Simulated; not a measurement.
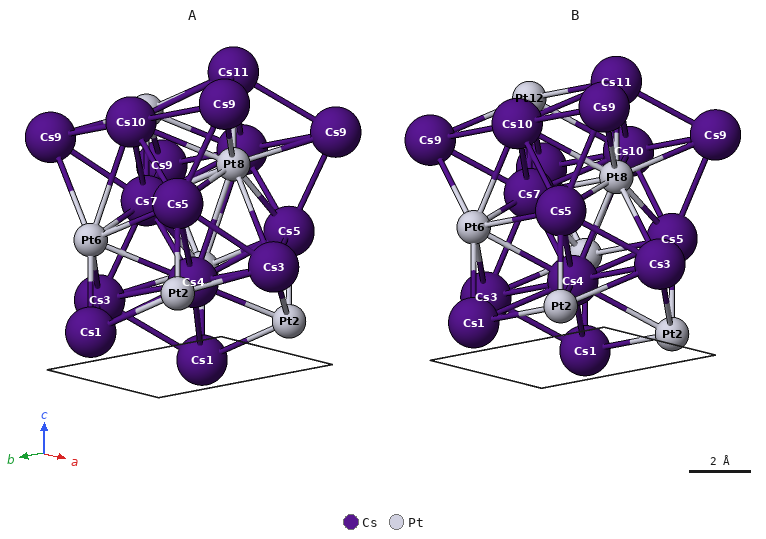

Two geometries of a slab of composition Cs₂Pt (cut from the P6_3/mmc phase), drawn at one scale. One is the start of a relaxation, the other its converged end. The picture is a ball-and-stick view of the cell of the calculation, outlined in the plane, without the vacuum, seen from a free direction.

Method: DFT PBEsol, scalar-relativistic, plane waves, PAW. Settings: plane-wave cutoff 420 eV; k-point mesh 5 × 4 × 1; occupations gaussian; smearing width 0.05 eV; no spin polarisation; dipole correction; atoms relaxed in a fixed cell; force threshold 0.02 eV/Å; at most 60 steps.

### Which one is relaxed?

Structure A is the relaxed one. The slab is the (1 0 0) face of Cs2Pt. The energy falls by 0.629 eV per cell of the calculation in 5 geometry steps. Largest force component: 0.79 eV/Å at the start, 0.0093 eV/Å at the end. The largest moves relative to the layer's centre, 0.43 Å, are those of Pt2, Pt6, Pt8 and Pt12. Pt12 goes along the normal (−c). Largest moves by element: Pt 0.43 Å, Cs 0.32 Å. The cell stays as it was. Near-neighbour distances that change, for instance: Cs3–Pt8 3.775 → 4.158 Å, Cs3–Cs4 3.836 → 3.548 Å, Cs3–Cs4 (another image) 3.836 → 4.124 Å, Cs10–Pt12 3.775 → 3.510 Å.

Cost: the PBEsol relaxation behind this (12 atoms in its input) took 3.7 min (wall time) on 4 threads of Intel Xeon Platinum 8488C (Sapphire Rapids), with a peak memory of 2.4 GiB. The command was `dft run input.yaml --threads 4 --pin off --max-ram 10240MiB --backend cpu --events-out ev --progress --plain --runs-dir out`. The host was shared, and the program was a development build.
